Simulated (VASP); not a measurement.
ScGa₃ (space group Pm-3m, No. 221): coordinates from a relaxation with VASP, VASP Kohn-Sham DFT of a periodic cell, AM05, VASP PAW PBE potentials, recommended.

```
Ga Sc
1.0
     4.04075    0.00000    0.00000
     0.00000    4.04075    0.00000
     0.00000    0.00000    4.04075
Ga Sc
3 1
Cartesian
  2.0204 2.0204 0.0000
  2.0204 0.0000 2.0204
  0.0000 2.0204 2.0204
  0.0000 0.0000 0.0000
```

Bonds are taken as Ga–Ga below 3.2 Å; Sc is left out of the net, as the electropositive filling of the structure. Atoms with one bond or none are removed and atoms with two bonds are replaced by edges, until no such atom is left.

What net does this leave?

The result is a uninodal 8-connected, three-periodic net: Ga is an 8-connected node. It is the reo net, known from the oxygen array of ReO3. It is a single net, without interpenetration.

```json
{"node": "Ga", "links": "8", "point symbol": "3⁸·4⁸·5⁸·6⁴", "coordination sequence": "8 30 68 126 180 286 348 510"}
```

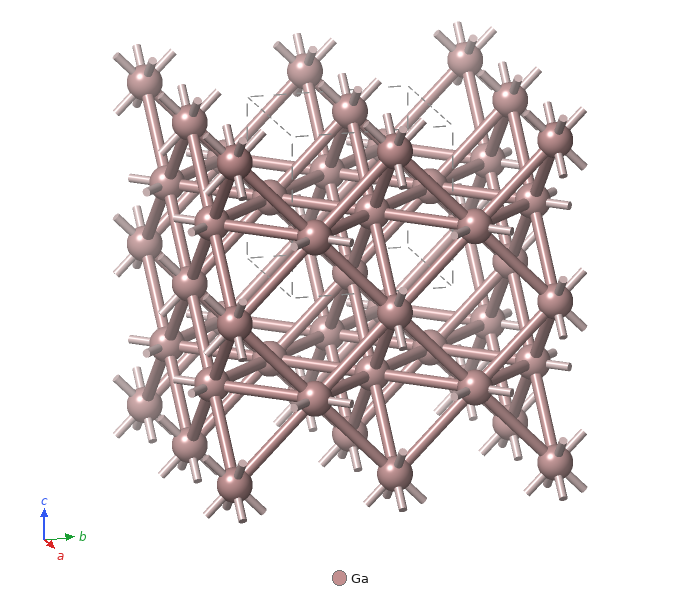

Nodes are coloured by element. Short stubs are edges that leave the cut-out.

The AM05 cell relaxation behind this (4 atoms in its input) took 3.1 min on one MPI rank of Intel Xeon Platinum 8259CL (Skylake/Cascade Lake). Command: `mpirun -np 1 vasp_std > vasp.out`. The host was shared with other jobs.
